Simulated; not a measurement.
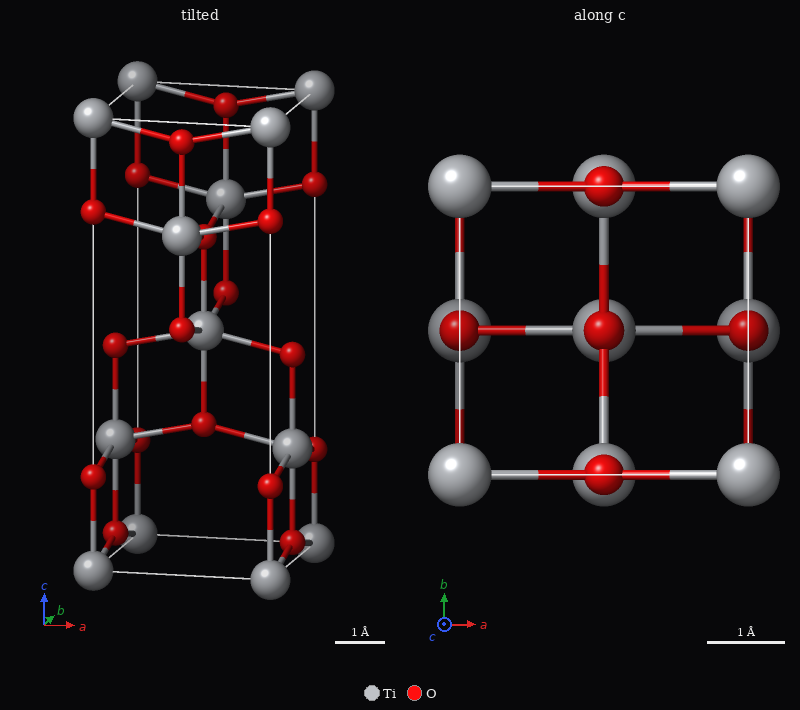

An orthographic ball-and-stick view of the structure, slightly off an axis and along the c axis. The frame is the conventional unit cell; atoms at its boundary are shown with their periodic copies.

TiO2, anatase, space group I4_1/amd (No. 141), a = 3.778 Å, b = 3.778 Å, c = 9.583 Å, α = 90.00°, β = 90.00°, γ = 90.00°. The model was built from a structure listed in the Materials Project. Earlier steps of the study, as a rule a relaxation of our own, may have changed the cell and positions, so they can lie some per cent off the listed ones. A calculation with the program used it as input.

This one geometry was computed with an electronic-structure code (DFT, plane waves, PAW) at four levels of theory: PBE, r2SCAN, HSE06 and PBE0. It was relaxed beforehand with r2SCAN.

> Which level gives the highest pressure at this volume, and what does that say about its equilibrium volume?

Highest: PBE (4.7 GPa), which points to the largest equilibrium volume. Lowest, with the smallest volume: HSE06 (-2.6 GPa) and PBE0 (-2.7 GPa). Levels within 0.5 GPa of each other can't be told apart.

> How does the band gap change with the level of theory?

PBE: a gap of 2.15 eV, indirect; r2SCAN: a gap of 2.53 eV, indirect; HSE06: a gap of 3.64 eV, indirect; PBE0: a gap of 4.38 eV, indirect.

> Collect the results in a table.

| level | cutoff (eV) | k-mesh of the run's cell | gap (eV) | pressure (GPa) |
| --- | --- | --- | --- | --- |
| PBE | 420 | 10×10×10 | 2.15 | 4.7 |
| r2SCAN | 500 | 10×10×10 | 2.53 | 0.0 |
| HSE06 | 420 | 6×6×6 | 3.64 | -2.6 |
| PBE0 | 420 | 6×6×6 | 4.38 | -2.7 |

Gaps are taken on the k-mesh, the band path or extra points of each run.

Wall times with 6 atoms in the input: PBE band structure, 4.2 s; r2SCAN single point, 10 s; HSE06 single point, 2.3 min; PBE0 single point, 2.4 min. They ran on 4 threads of Arm Neoverse V1. Launch command: `dft run input.yaml --threads 4 --pin off --max-ram 6451MiB --backend cpu --events-out ev --progress --plain --runs-dir out`. The times give a sense of scale, and aren't a controlled comparison. The hosts were shared, and the program was a development build.
